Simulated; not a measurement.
**Sr$_{2}$RuO$_{4}$: geometry relaxation (part 1 of 3)**

System: Sr$_{2}$RuO$_{4}$ (I4/mmm, 7 atoms in the cell).
Method: DFT PBE+U, scalar-relativistic, plane waves, PAW, Ueff = 2.5 eV on Ru d, spin-polarised.

The structure derives from an entry of the Crystallography Open Database. Figures and captions count atoms from 1; the log counts them from 0 in places.

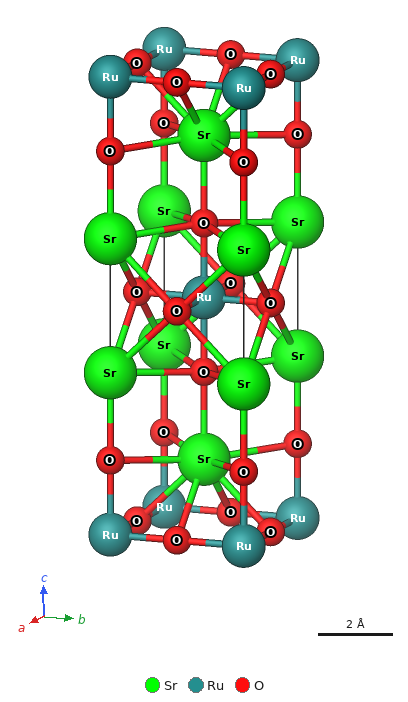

*The input geometry (ball-and-stick view of the cell 2 times as large as that of the calculation, set on its symmetry axes, seen slightly off an axis).*

**Key numbers**

```json
{"quantity": "outcome", "value": "converged"}
{"quantity": "space group (tolerance 0.01 Å)", "value": "I4/mmm (139)"}
{"quantity": "electrons treated", "value": "60"}
{"quantity": "free energy", "value": "−15239.4214 eV"}
{"quantity": "Fermi energy", "value": "10.778 eV"}
{"quantity": "gap on the k-point mesh", "value": "none (metallic)"}
{"quantity": "net moment of the cell", "value": "2.00 μB"}
{"quantity": "integrated absolute moment", "value": "2.04 μB"}
{"quantity": "pressure", "value": "0.01 GPa"}
{"quantity": "final volume", "value": "98.22 Å³"}
{"quantity": "largest force (length of the vector) at the end", "value": "0.005 eV/Å"}
{"quantity": "final cell", "value": "a = 6.961 Å, b = 6.961 Å, c = 6.961 Å, α = 147.28°, β = 147.28°, γ = 46.96°"}
{"quantity": "hardware", "value": "8 threads of Intel Xeon (Granite Rapids), 64 GiB of memory available, shared host"}
{"quantity": "wall time", "value": "32 s (CPU time 3.6 min)"}
{"quantity": "peak memory", "value": "1.6 GiB"}
```

**Remarks**

The program warns: the occupation matrices lower the symmetry.

**Input file**
```yaml
crystal:
  lattice:
    - [-1.9609526217, 1.9609526232, 6.3858674753]
    - [1.9609526224, -1.9609526209, 6.3858674758]
    - [1.9609527797, 1.9609527789, -6.385867476]
  atoms:
    - { symbol: Sr, position: [0.3535799231, 0.3535799231, 0.0] }
    - { symbol: Sr, position: [0.6464200769, 0.6464200769, 0.0] }
    - { symbol: Ru, position: [0.0, 0.0, 0.0], spin: 1.15 }
    - { symbol: O, position: [0.5, 0.0, 0.5] }
    - { symbol: O, position: [0.0, 0.5, 0.5] }
    - { symbol: O, position: [0.1622445643, 0.1622445643, 0.0] }
    - { symbol: O, position: [0.8377554357, 0.8377554357, 0.0] }
basis:
  ecutwfc: 420
  ecutrho_ratio: 4
kpoints:
  mp_grid: { grid: [10, 10, 10] }
hamiltonian:
  xc: pbe
  hubbard:
    sites:
      - { species: Ru, l: d, u_eff: 2.5, starting_ns: start.occupation_matrices }
    ns_hold: { iters: 6 }
scf:
  occupations: { method: gaussian, width: 0.05 }
  lower_state_search: "off"
output:
  forces: true
  stress: true
  eigenvalues: true
  populations: true
magnetization:
  spin_polarized: true
relax:
  f_tol: 0.01
  max_steps: 40
  cell: { stress_tol: 0.1, fix: [volume] }
```

Command:
```bash
dft run input.yaml --threads 8 --pin off --max-ram 22528MiB --backend cpu --events-out ev --progress --plain --runs-dir out
```

**What the program printed**
```
Warning: crystal.symmetry: narrowed to the stabiliser of the occupation matrices — unitary ops 16 → 8; lowered by the specified shell (site 2, l: d); largest admitted image defect 7.2e-12, smallest excluded 2.2e-6 — at a rounding scale rather than a splitting's, so precision (not physics) most likely lowered the group: (i) a fixed point transcribed at too few decimals — re-emit the block at full precision (to 7 decimals or more, rounded to nearest) from a symmetrised source (a converged report's `n_mat` / `n_mat_spinor`) (of a frozen-density pass: in the run whose state it reads); (ii) an ideal-frame block (an integer orbital projector, an idealised texture) on a cell whose axes stand turned off the Cartesian frame, by the skew part of `crystal.lattice` components quoted to fewer than ~8 significant digits (a pasted vc-relax cell, a converted CIF) or by a rigid turn of the whole cell — no re-emission of the block helps: idealise the lattice (type its vectors, and each `position_ang` with them, on the ideal axes at full precision, or, with the positions in fractional coordinates, give it by lengths and angles where the standard orientation, in which the cell is then laid, is the block's frame; more digits alone cure only the first) (of a frozen-density pass: in the run whose state it reads); (iii) or the lowering is deliberate and this small, and then it is physics — the group the occupation matrices admit
basis.fft_grid_basis auto: the FFT boxes are laid along the combinations [[1, 0, 1], [0, 1, 1], [0, 0, 1]] of the cell's own vectors, 3.922, 3.922 and 6.962 Å long. The dense box has 27×27×48 points. Along the cell's own vectors, as sized, it would have 48×48×48, 3.16 times as many. Of the 16 symmetry operations that the crystal satisfies within crystal.symmetry.tolerance (time reversal apart; of a slab, those that keep its plane) the dense box along the cell's own vectors carries 16, and the one as laid loses 12 of those. basis.fft_grid_basis: typed keeps the cell's own vectors: state it where this run's energies or levels are differenced outside the engine with another run's, or held beside a run that keeps those vectors.
Sr: projections on atomic orbitals take those of the free atom [Ar 3d10] 4s2 4p6 5s2, of charge +0.00 (hamiltonian.pseudopotentials.projection_atoms); the dataset's partial waves leave at most 2.8e-6 of an orbital's norm unspanned inside its sphere
Ru: projections on atomic orbitals take those of the free atom [Ar 3d10] 4s2 4p6 4d7 5s1, of charge +0.00 (hamiltonian.pseudopotentials.projection_atoms); the dataset's partial waves leave at most 8.1e-6 of an orbital's norm unspanned inside its sphere
O: projections on atomic orbitals take those of the free atom [He] 2s2 2p4, of charge +0.00 (hamiltonian.pseudopotentials.projection_atoms); the dataset's partial waves leave at most 1.9e-8 of an orbital's norm unspanned inside its sphere
hamiltonian.hubbard.sites[].starting_ns: atoms 2 take their starting occupation matrices from start.occupation_matrices, whose run converged (SHA-256 )
Engine: dft, x86_64-unknown-linux-gnu
Pseudopotentials: kind: paw
Pseudopotential: Sr, paw, valence charge 10, recommended cutoff 420 eV (normal), Sr.paw
Pseudopotential: Ru, paw, valence charge 16, recommended cutoff 420 eV (normal), Ru.paw
Pseudopotential: O, paw, valence charge 6, recommended cutoff 420 eV (normal), O.paw
Functional definition: PBE
  parameter kappa = 0.804
  parameter beta = 0.06672455060314922
  exchange = pbe_x(kappa = kappa, mu = beta*pi^2/3)
  correlation = pbe_c(beta = beta)
Crystal: 7 atoms, lattice volume = 98.223 Å³
Basis set: ecut = 420 eV, 1921 PW (Γ), FFT grids on a1+a3, a2+a3, a3, exchange–correlation on 54×54×96 points (8 copies of the dense FFT grid, shifted against one another)
Bands: 38, of which v1, the nominal top of the filled ones, is band 30 counted from 1 (29 counted from 0)
Symmetry: 8 space group operations
k-points: 171 of 1000
Non-local potential: Sr, projectors of the file, l = 0: 3, l = 1: 2, l = 2: 2
Non-local potential: Ru, projectors of the file, l = 0: 3, l = 1: 2, l = 2: 2, l = 3: 1
Non-local potential: O, projectors of the file, l = 0: 2, l = 1: 2, l = 2: 1
PAW form: soft (Blöchl's): semilocal exchange-correlation on the pseudo side does not see the compensation charge
PAW one-centre angular grid: Sr, 110 points (default); XC on 64 Gauss nodes
PAW one-centre angular grid: Ru, 590 points (default); XC on 64 Gauss nodes
PAW one-centre angular grid: O, 110 points (default); XC on 64 Gauss nodes
Initial density: superposition of atomic densities (chi_scale 0.1, normalization cell, long waves kept (reshape's long-wave potential 0.27 eV rms))
Starting moments: Σ|m| = 1.15 μB on 1 of 7 sites
Initial wavefunctions: pseudopotential atomic-orbital guess
Functional: x = pbe(κ = 0.804, μ = 0.2195149727645171), c = pbe(β = 0.06672455060314922)
SCF iter   1: F=—  HF=-15250.329533 eV  |F-HF|=—  |Δ(HF+E_count)|=         —  Δρ=1.01e-1 (↑1.01e-1 ↓8.80e-2)  dr2=1.06e2  dr2_m=1.48e-1  M=1.208 μB ∫|m|=1.269 μB  β_m=0.30  ethr=3.10e-3  ⟨swp⟩=9.9  Hψ=69103  notcnv=0  defer=4
preconditioner: auto → Kerker (q_TF=auto, 2.513 Å⁻¹)  [metal: Δε(μ)=0.000 eV  Ē_g=13.550 eV  σ=0.050 eV  W_gap=0.00  n_scr=32 (ndim 8)  ℏωp=26.0 eV  f_vac=0.000  D(μ)=7.97/eV (n_scr^D=102)]
spin=Collinear: Kerker preconditioning applied to the charge; magnetization (m = ρ↑ − ρ↓) channel mixes plain (no charge-response kernel on spin).
SCF iter   2: F=—  HF=-15241.750070 eV  |F-HF|=—  |Δ(HF+E_count)|=    8.58e0  Δρ=3.73e-2 (↑3.73e-2 ↓3.59e-2)  dr2=9.78e0  dr2_m=1.36e-1  M=1.563 μB ∫|m|=1.593 μB  β_m=1.00  ethr=3.10e-3  ⟨swp⟩=3.5  Hψ=30480  notcnv=0  defer=946
SCF iter   3: F=—  HF=-15240.612215 eV  |F-HF|=—  |Δ(HF+E_count)|=    1.14e0  Δρ=2.31e-2 (↑2.29e-2 ↓2.31e-2)  dr2=4.60e0  dr2_m=3.35e-2  M=1.842 μB ∫|m|=1.876 μB  β_m=1.00  ethr=3.10e-3  ⟨swp⟩=3.2  Hψ=22098  notcnv=0  defer=1012
SCF iter   4: F=—  HF=-15239.581106 eV  |F-HF|=—  |Δ(HF+E_count)|=    1.03e0  Δρ=1.36e-2 (↑1.36e-2 ↓1.03e-2)  dr2=7.52e-1  dr2_m=1.19e-2  M=1.991 μB ∫|m|=2.026 μB  β_m=1.00  ethr=3.10e-3  ⟨swp⟩=4.5  Hψ=27152  notcnv=0  defer=1002
SCF iter   5: F=—  HF=-15239.425788 eV  |F-HF|=—  |Δ(HF+E_count)|=   1.55e-1  Δρ=8.21e-3 (↑8.21e-3 ↓7.82e-3)  dr2=1.67e-1  dr2_m=1.01e-3  M=2.000 μB ∫|m|=2.037 μB  β_m=0.30  ethr=1.25e-3  ⟨swp⟩=3.1  Hψ=28163  notcnv=0  defer=1084
Mixer restart at iter 5: flushing history
spin-set hold released at iteration 5 (site moments contracting): the magnetisation degrees of freedom join the quasi-Newton model from the next iteration; the mixer history was flushed
SCF iter   6: F=—  HF=-15239.428360 eV  |F-HF|=—  |Δ(HF+E_count)|=   2.57e-3  Δρ=5.90e-3 (↑5.90e-3 ↓5.52e-3)  dr2=1.12e-1  dr2_m=5.12e-4  M=2.000 μB ∫|m|=2.038 μB  β_m=0.65  ethr=2.78e-4  ⟨swp⟩=2.1  Hψ=13356  notcnv=0  defer=1083
SCF iter   7: F=—  HF=-15239.428331 eV  |F-HF|=—  |Δ(HF+E_count)|=   2.81e-5  Δρ=2.05e-3 (↑1.60e-3 ↓2.05e-3)  dr2=3.14e-2  dr2_m=2.47e-4  M=2.000 μB ∫|m|=2.041 μB  β_m=0.65  ethr=1.86e-4  ⟨swp⟩=3.3  Hψ=20901  notcnv=0  defer=1087
Mixer restart at iter 7: flushing history
SCF iter   8: F=—  HF=-15239.424299 eV  |F-HF|=—  |Δ(HF+E_count)|=         —  Δρ=9.32e-4 (↑9.32e-4 ↓9.05e-4)  dr2=1.53e-2  dr2_m=2.01e-5  M=2.000 μB ∫|m|=2.041 μB  β_m=0.65  ethr=5.23e-5  ⟨swp⟩=2.5  Hψ=19629  notcnv=0  defer=1083
SCF iter   9: F=—  HF=-15239.422970 eV  |F-HF|=—  |Δ(HF+E_count)|=   1.33e-3  Δρ=7.81e-4 (↑6.14e-4 ↓7.81e-4)  dr2=7.59e-3  dr2_m=4.88e-5  M=2.000 μB ∫|m|=2.041 μB  β_m=0.82  ethr=2.55e-5  ⟨swp⟩=1.2  Hψ=12135  notcnv=0  defer=1082
SCF iter  10: F=—  HF=-15239.422310 eV  |F-HF|=—  |Δ(HF+E_count)|=   6.60e-4  Δρ=8.75e-4 (↑7.49e-4 ↓8.75e-4)  dr2=5.25e-3  dr2_m=1.74e-5  M=2.000 μB ∫|m|=2.041 μB  β_m=0.72  ethr=1.26e-5  ⟨swp⟩=2.1  Hψ=19203  notcnv=0  defer=1076
SCF iter  11: F=—  HF=-15239.421314 eV  |F-HF|=—  |Δ(HF+E_count)|=   9.96e-4  Δρ=1.41e-4 (↑1.26e-4 ↓1.41e-4)  dr2=6.77e-5  dr2_m=1.60e-6  M=2.000 μB ∫|m|=2.041 μB  β_m=0.86  ethr=8.75e-6  ⟨swp⟩=2.3  Hψ=18286  notcnv=0  defer=1070
SCF iter  12: F=—  HF=-15239.421357 eV  |F-HF|=—  |Δ(HF+E_count)|=   4.29e-5  Δρ=4.39e-5 (↑4.28e-5 ↓4.39e-5)  dr2=8.66e-6  dr2_m=4.02e-8  M=2.000 μB ∫|m|=2.041 μB  β_m=0.90  ethr=1.13e-7  ⟨swp⟩=2.0  Hψ=23607  notcnv=0  defer=1067
SCF iter  13: F=—  HF=-15239.421364 eV  |F-HF|=—  |Δ(HF+E_count)|=   7.23e-6  Δρ=4.08e-5 (↑3.26e-5 ↓4.08e-5)  dr2=4.57e-6  dr2_m=4.71e-8  M=2.000 μB ∫|m|=2.041 μB  β_m=0.85  ethr=1.44e-8  ⟨swp⟩=2.0  Hψ=19461  notcnv=0  defer=1067
SCF iter  14: F=—  HF=-15239.421366 eV  |F-HF|=—  |Δ(HF+E_count)|=   1.33e-6  Δρ=1.72e-5 (↑1.70e-5 ↓1.72e-5)  dr2=1.23e-6  dr2_m=4.00e-9  M=2.000 μB ∫|m|=2.041 μB  β_m=0.84  ethr=7.62e-9  ⟨swp⟩=2.0  Hψ=19406  notcnv=0  defer=1067
SCF iter  15: F=—  HF=-15239.421366 eV  |F-HF|=—  |Δ(HF+E_count)|=   6.61e-7  Δρ=4.71e-6 (↑4.68e-6 ↓4.71e-6)  dr2=1.07e-7  dr2_m=8.86e-10  M=2.000 μB ∫|m|=2.041 μB  β_m=0.92  ethr=2.04e-9  ⟨swp⟩=2.0  Hψ=19040  notcnv=0  defer=1067
iter 16 did not close the SCF: its close was put off until two iterations running show no level that it waits for move by more than its bar (scf_convergence_deferred on its scf_iter line)
SCF iter  16: F=-15239.421366 eV  HF=-15239.421366 eV  |F-HF|=2.47e-9  |Δ(HF+E_count)|=   1.20e-7  Δρ=9.47e-7 (↑9.47e-7 ↓8.91e-7)  dr2=4.93e-9  dr2_m=2.91e-11  M=2.000 μB ∫|m|=2.041 μB  β_m=0.96  ethr=1.67e-10  ⟨swp⟩=13.8  Hψ=62963  notcnv=0
iter 17 did not close the SCF: its close was put off until two iterations running show no level that it waits for move by more than its bar (scf_convergence_deferred on its scf_iter line)
SCF iter  17: F=-15239.421366 eV  HF=-15239.421366 eV  |F-HF|=7.28e-11  |Δ(HF+E_count)|=   3.93e-9  Δρ=3.07e-7 (↑3.07e-7 ↓3.04e-7)  dr2=5.01e-10  dr2_m=1.12e-12  M=2.000 μB ∫|m|=2.041 μB  β_m=0.98  ethr=8.21e-12  ⟨swp⟩=1.0  Hψ=33838  notcnv=0
SCF iter  18: F=-15239.421366 eV  HF=-15239.421366 eV  |F-HF|=1.53e-10  |Δ(HF+E_count)|=  1.93e-10  Δρ=2.59e-7 (↑2.03e-7 ↓2.59e-7)  dr2=2.14e-10  dr2_m=1.84e-12  M=2.000 μB ∫|m|=2.041 μB  ethr=1.00e-12  ⟨swp⟩=1.0  Hψ=34250  notcnv=0
SCF 1 converged in 18 iterations: F = -15239.421366 eV  dr2 = 2.14e-10
  greatest PAW one-centre occupation: 0.999 electrons in one spin orbital (limit 2), on the Ru atom at site 2 (counted from 0), in its partial waves of l = 0
relax step   1: F+E_penalty+E_count = -15239.42136632 eV  Δ(F+E_penalty+E_count) = +0.000e0 eV  max|allowed force component| = 1.566e-2 eV/Å  Δτ_max = 0.0000 Å  P = +0.021 GPa  Ω = 98.223 Å³  fix = [volume]  reactions: volume +0.021 GPa  (18 SCF iters, dr2 threshold 1.00e-7 eV, accepted)
Initial density: handed on by an earlier stage of this run
Starting moments: Σ|m| = 1.15 μB on 1 of 7 sites; this step starts from the density that it was given
Initial wavefunctions: those handed on with the density
iter 1 solved again at ethr=4.18e-7 eV; its pass at ethr=3.10e-3 eV (dr2=2.51e-4 eV) is discarded
SCF iter   1: F=—  HF=-15239.421390 eV  |F-HF|=—  |Δ(HF+E_count)|=         —  Δρ=2.54e-4 (↑1.76e-4 ↓2.54e-4)  dr2=2.90e-4  dr2_m=5.09e-6  M=2.000 μB ∫|m|=2.041 μB  β_m=0.30  ethr=4.18e-7  ⟨swp⟩=2.9  Hψ=60288  notcnv=0
preconditioner: auto → Kerker (q_TF=auto, 2.513 Å⁻¹)  [metal: Δε(μ)=0.004 eV  Ē_g=13.504 eV  σ=0.050 eV  W_gap=0.04  n_scr=32 (ndim 8)  ℏωp=26.0 eV  f_vac=0.021  D(μ)=1.25/eV (n_scr^D=2)]
spin=Collinear: Kerker preconditioning applied to the charge; magnetization (m = ρ↑ − ρ↓) channel mixes plain (no charge-response kernel on spin).
SCF iter   2: F=—  HF=-15239.421361 eV  |F-HF|=—  |Δ(HF+E_count)|=   2.88e-5  Δρ=1.29e-4 (↑1.12e-4 ↓1.29e-4)  dr2=1.23e-4  dr2_m=1.85e-6  M=2.000 μB ∫|m|=2.041 μB  β_m=0.44  ethr=4.18e-7  ⟨swp⟩=1.4  Hψ=13136  notcnv=0
SCF iter   3: F=—  HF=-15239.421341 eV  |F-HF|=—  |Δ(HF+E_count)|=   2.01e-5  Δρ=6.92e-5 (↑5.62e-5 ↓6.92e-5)  dr2=5.35e-5  dr2_m=2.39e-7  M=2.000 μB ∫|m|=2.041 μB  β_m=0.49  ethr=2.05e-7  ⟨swp⟩=1.0  Hψ=13012  notcnv=0
SCF iter   4: F=—  HF=-15239.421330 eV  |F-HF|=—  |Δ(HF+E_count)|=   1.17e-5  Δρ=4.38e-5 (↑3.45e-5 ↓4.38e-5)  dr2=8.93e-6  dr2_m=2.10e-7  M=2.000 μB ∫|m|=2.041 μB  β_m=0.75  ethr=8.92e-8  ⟨swp⟩=2.0  Hψ=19280  notcnv=0
SCF iter   5: F=—  HF=-15239.421325 eV  |F-HF|=—  |Δ(HF+E_count)|=   4.69e-6  Δρ=2.84e-5 (↑2.62e-5 ↓2.84e-5)  dr2=2.50e-6  dr2_m=5.33e-8  M=2.000 μB ∫|m|=2.041 μB  β_m=0.73  ethr=1.49e-8  ⟨swp⟩=2.1  Hψ=20234  notcnv=0
SCF iter   6: F=—  HF=-15239.421325 eV  |F-HF|=—  |Δ(HF+E_count)|=   7.27e-8  Δρ=1.71e-5 (↑1.63e-5 ↓1.71e-5)  dr2=8.59e-7  dr2_m=5.37e-9  M=2.000 μB ∫|m|=2.041 μB  β_m=0.68  ethr=4.16e-9  ⟨swp⟩=2.0  Hψ=20191  notcnv=0
SCF iter   7: F=—  HF=-15239.421325 eV  |F-HF|=—  |Δ(HF+E_count)|=   3.10e-8  Δρ=4.69e-6 (↑4.65e-6 ↓4.69e-6)  dr2=8.65e-8  dr2_m=7.55e-10  M=2.000 μB ∫|m|=2.041 μB  β_m=0.68  ethr=1.43e-9  ⟨swp⟩=2.2  Hψ=18479  notcnv=0
Mixer restart at iter 7: flushing history
SCF iter   8: F=—  HF=-15239.421325 eV  |F-HF|=—  |Δ(HF+E_count)|=         —  Δρ=3.53e-6 (↑3.53e-6 ↓3.34e-6)  dr2=5.82e-8  dr2_m=3.39e-10  M=2.000 μB ∫|m|=2.041 μB  β_m=0.68  ethr=1.44e-10  ⟨swp⟩=1.4  Hψ=13144  notcnv=0
SCF iter   9: F=—  HF=-15239.421325 eV  |F-HF|=—  |Δ(HF+E_count)|=   1.57e-7  Δρ=2.22e-6 (↑2.22e-6 ↓2.19e-6)  dr2=3.70e-8  dr2_m=3.30e-10  M=2.000 μB ∫|m|=2.041 μB  β_m=0.84  ethr=9.70e-11  ⟨swp⟩=2.0  Hψ=15597  notcnv=0
SCF iter  10: F=—  HF=-15239.421325 eV  |F-HF|=—  |Δ(HF+E_count)|=   3.26e-8  Δρ=1.61e-6 (↑1.61e-6 ↓1.56e-6)  dr2=2.15e-8  dr2_m=7.38e-11  M=2.000 μB ∫|m|=2.041 μB  β_m=0.84  ethr=6.16e-11  ⟨swp⟩=2.0  Hψ=16681  notcnv=0
SCF iter  11: F=-15239.421325 eV  HF=-15239.421325 eV  |F-HF|=3.89e-9  |Δ(HF+E_count)|=  2.06e-10  Δρ=1.33e-6 (↑9.56e-7 ↓1.33e-6)  dr2=8.41e-9  dr2_m=7.70e-11  M=2.000 μB ∫|m|=2.041 μB  ethr=2.56e-11  ⟨swp⟩=4.0  Hψ=38719  notcnv=0
SCF 2 converged in 11 iterations: F = -15239.421325 eV  dr2 = 8.41e-9
relax step   2: F+E_penalty+E_count = -15239.42132524 eV  Δ(F+E_penalty+E_count) = +4.108e-5 eV  max|allowed force component| = 2.473e-2 eV/Å  Δτ_max = 0.0026 Å  P = -0.000 GPa  Ω = 98.223 Å³  energy of the carried Pulay correction = +6.043e-16 eV  fix = [volume]  (11 SCF iters, dr2 threshold 1.53e-8 eV, rejected (line search))
iter 1 solved again at ethr=2.04e-7 eV; its pass at ethr=3.10e-3 eV (dr2=1.22e-4 eV) is discarded
```
